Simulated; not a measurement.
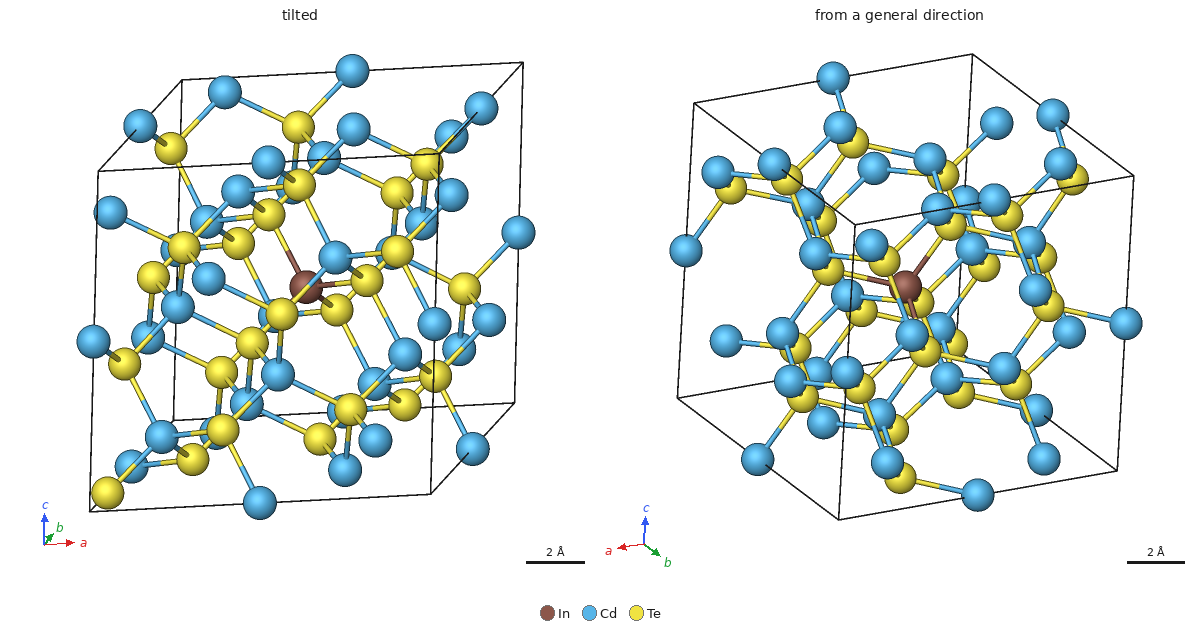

The crystal in a ball-and-stick representation, seen slightly off an axis and from a general direction. The parallelepiped is the supercell. The host is CdTe, in a cell of 48 sites, and the cell carries a charge of +1.

Q: What kind of defect was put in?

A: Indium on a cadmium site (a substitutional impurity). It is bonded to four Te in a tetrahedral arrangement at about 2.9 Å.

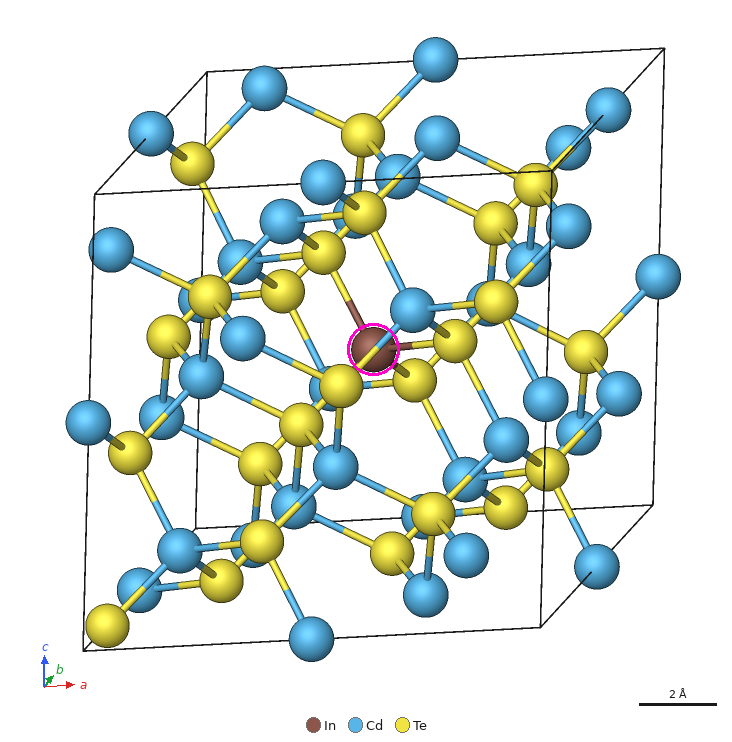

The same cell with a ring at the defect's site.

The atoms were relaxed in the host's cell with DFT PBE, scalar-relativistic, plane waves, PAW.

Time and hardware: the PBE relaxation behind this took 5.7 min of wall time on 4 threads of Intel Xeon Platinum 8488C (Sapphire Rapids). Shared machine; development build.
